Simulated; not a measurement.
## Electronic structure of TiO2 in real space

Input

```
crystal:
  lattice:
    - [4.54534955, 0.0, 0.0]
    - [0.0, 5.51961944, 0.0]
    - [0.0, 0.0, 4.90919686]
  atoms:
    - { symbol: Ti, position: [0.5, 0.67299093, 0.75] }
    - { symbol: Ti, position: [0.0, 0.82700907, 0.25] }
    - { symbol: Ti, position: [0.5, 0.32700907, 0.25] }
    - { symbol: Ti, position: [0.0, 0.17299093, 0.75] }
    - { symbol: O, position: [0.72854938, 0.61827536, 0.08135092] }
    - { symbol: O, position: [0.22854938, 0.88172464, 0.91864908] }
    - { symbol: O, position: [0.77145062, 0.88172464, 0.58135092] }
    - { symbol: O, position: [0.27145062, 0.61827536, 0.41864908] }
    - { symbol: O, position: [0.72854938, 0.38172464, 0.58135092] }
    - { symbol: O, position: [0.22854938, 0.11827536, 0.41864908] }
    - { symbol: O, position: [0.77145062, 0.11827536, 0.08135092] }
    - { symbol: O, position: [0.27145062, 0.38172464, 0.91864908] }
kpoints:
  mp_grid: { grid: [5, 4, 4] }
scf:
  occupations: { method: fermi_dirac, width: 0.02 }
hamiltonian:
  xc: r2scan
  pseudopotentials: { kind: paw, frozen_core: stored }
output:
  forces: true
  stress: true
  populations: true
  efg: { quadrupole_moments_barn: { Ti: 0.247, O: -0.02558 } }
  write_density: true
  write_potential: true
  elf: true
  volumetric_format: npy
```

Run with:

```sh
dft run input.yaml --threads 1 --pin off --max-ram 3072MiB --backend cpu --events-out ev --progress --plain --runs-dir out
```

Below, planes, directions and counts refer to the conventional cell (a = 4.55 Å, b = 5.52 Å, c = 4.91 Å, α = 90.00°, β = 90.00°, γ = 90.00°).

Space group Pbcn; a cell that goes back to a database of computed crystals (as listed there, or changed since), not necessarily the ambient phase; computed without spin polarisation.

All numbers below come from an electronic-structure code, DFT, r2SCAN, plane-wave PAW, default files, scalar-relativistic, frozen cores.

The density is the valence pseudo-density of a PAW calculation; it isn't the true density close to the nuclei.

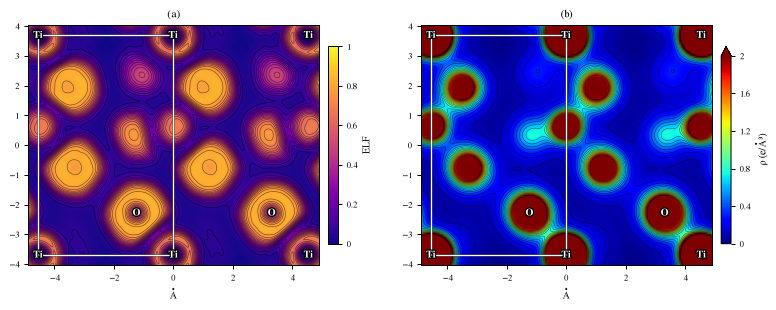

Figure 1. (a) electron localisation function; (b) valence charge density (pseudo) on the (011) plane of the conventional cell.

> What do the fields say about this system?

The plane passes through Ti and O nuclei.
Atoms just off the plane (Ti, 0.6 Å away and O, 0.4 Å away) can leave unmarked features too.
Ti–O (1.88 Å): ρ is about 0.86 e/Å³ halfway; the ELF peaks at about 0.80 in the valence shell of O, 0.6 Å from its nucleus, and is about 0.25 at the midpoint (no localised pair shows between them).
Between the atoms the lowest density in this plane is 0.03 e/Å³.
The features right at Ti lie inside the PAW spheres, where the map follows smoothed inner orbitals and isn't to be read closely.

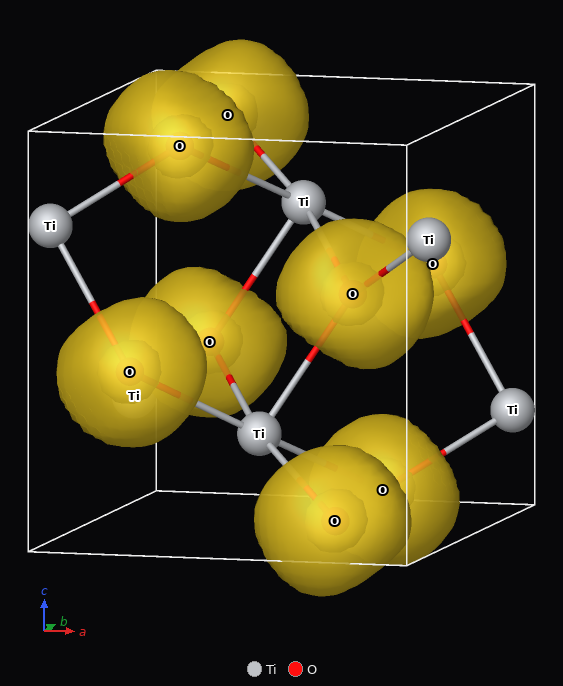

Figure 2. Isosurface of the ELF at 0.7 (yellow), seen slightly off an axis. Core shells and regions of very low density are left out. Sticks mark near contacts.

> Describe the localisation domains.

At this value the surface marks out eight regions wrapped around O (the valence shell of each), counted in one cell of 12 atoms. Any copies at cell faces, edges or corners count once. Along the contacts the grid gives the following. Ti–O (1.95 Å): the ELF peaks at about 0.85 in the valence shell of O, 0.6 Å from its nucleus, and is about 0.20 at the midpoint (no localised pair shows between them).

> Does the calculation make it a metal, or give it a gap?

It is gapped, with a Kohn–Sham gap of 3.0 eV at the computed k-points (the band edges may lie off the mesh, which would make the gap smaller).

The run behind this (12 atoms in its input) took 10 s of wall time on one thread of AMD EPYC 9R45 (Zen 5), with a peak memory of 0.78 GiB. The host was shared, so the time is rough. The program was a development build.
